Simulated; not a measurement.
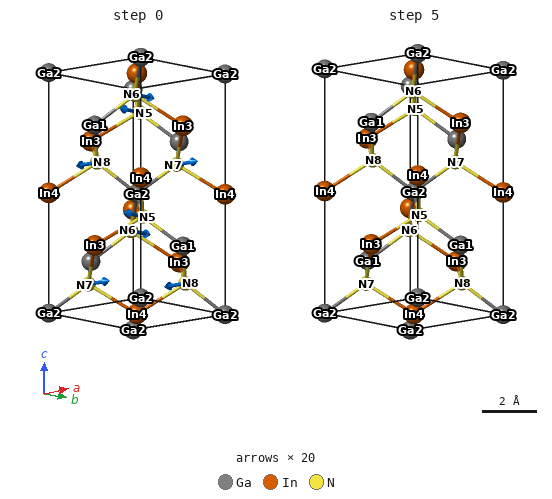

The structure of solid InGaN₂ (a generated structure, set up in I-42d) (coarse preliminary run) before (left) and after (right) a relaxation, at one scale. The blue arrows give the displacements (the part carried along by the change of the cell is left out), 20 times their true length.

A ball-and-stick model of the conventional cell (2 times the calculation's cell), seen from a free direction. Lengths and directions refer to the drawn axes.

Case: Al → Ga on all its sites, cell and atoms relaxed.

Level of theory: DFT PBEsol, scalar-relativistic, plane waves, PAW. Settings: plane-wave cutoff 420 eV; k-point mesh 6 × 6 × 6; occupations gaussian; smearing width 0.1 eV; no spin polarisation; cell and atoms relaxed; force threshold 0.05 eV/Å; at most 60 steps.

Question: Describe what moved and what it gained.

Answer: After 3 accepted moves (5 points after the start) the energy has fallen by 0.187 eV per cell of the calculation. The largest force component goes from 0.97 to 0.0067 eV/Å. Pressure: 6.91 GPa at the start and −0.03 GPa at the end. The SCF was repeated twice at an unchanged geometry on a basis and grid sized afresh for the cell, which shifted the energy by 12.5 meV per cell of the calculation at most. The largest moves relative to the cell, 0.055 Å, are those of N5, N6, N7 and N8. N7 goes along +a. In and Ga stay in place. The volume changes by +4.0 %, with a = b 4.706 → 4.763 Å (+1.2 %), c 9.220 → 9.361 Å (+1.5 %). Near-neighbour distances that change, for instance: Ga1–N5 1.903 → 1.957 Å, In3–N5 2.161 → 2.154 Å. Among the angles between lasting bonds that change: Ga1–N8–Ga2 119.8° → 117.1°, In3–N8–In4 99.3° → 101.6°. The space group stays I-42d (No. 122).

The PBEsol cell relaxation behind this (8 atoms in its input) took 22 s on 2 threads of Intel Xeon 6975P-C (Granite Rapids), with a peak memory of 0.49 GiB. Launch command: `dft run input.yaml --threads 2 --pin off --max-ram 5120MiB --backend cpu --events-out ev --progress --plain --runs-dir out`. The host was shared, so the time is rough. The program was a development build.
